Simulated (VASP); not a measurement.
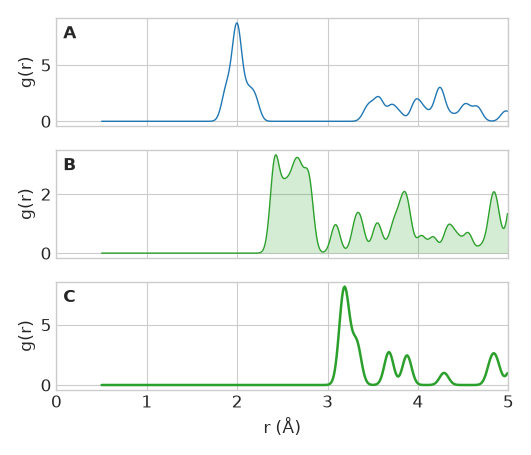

Calculated partial radial distribution functions of TiO2, each distance broadened by a Gaussian of σ = 0.05 Å. Basis of the simulation: a cell listed in the Materials Project, as set up for an electronic-structure calculation.

```xyz
12
Lattice="4.8127 0.0000 0.0000 0.0000 4.8719 0.0000 -0.8629 0.0000 4.9666" Properties=species:S:1:pos:R:3 pbc="T T T"
Ti    1.1513    0.2573    1.0586
Ti    3.2300    2.6932    1.4247
Ti    2.7985    4.6146    3.9080
Ti    0.7198    2.1787    3.5419
O    -0.4276    0.8622    4.2293
O     3.9459    3.2981    3.2206
O     4.3774    4.0097    0.7373
O     0.0039    1.5738    1.7460
O     1.7406    3.6911    2.3183
O     2.6406    1.2552    0.1650
O     2.2092    1.1808    2.6483
O     1.3092    3.6167    4.8016
```

Question: Assign each lettered curve to its atom pair.

Answer: panel A is Ti–O (first distance 1.88 Å); panel B is O–O (first distance 2.41–2.43 Å); panel C is Ti–Ti (first distance 3.17 Å).

Question: Tabulate the first and second shells, merging distances less than 0.12 Å apart and averaging over sites.

Answer:
```tsv
pair	first shell (Å)	neighbours in it	second shell (Å)	neighbours in the second
Ti–O	1.88–2.20	7 O per Ti	3.43–3.80	8
O–O	2.41–2.80	8.5 O per O	3.09	1
Ti–Ti	3.17–3.33	7 Ti per Ti	3.68	2
```

Timing: the PBE single point behind this (12 atoms in its input) took 9.4 min on one MPI rank of Intel Xeon Platinum 8259CL (Skylake/Cascade Lake). Command: `mpirun -np 1 vasp_std > vasp.out`. The host was shared, so the time is rough.
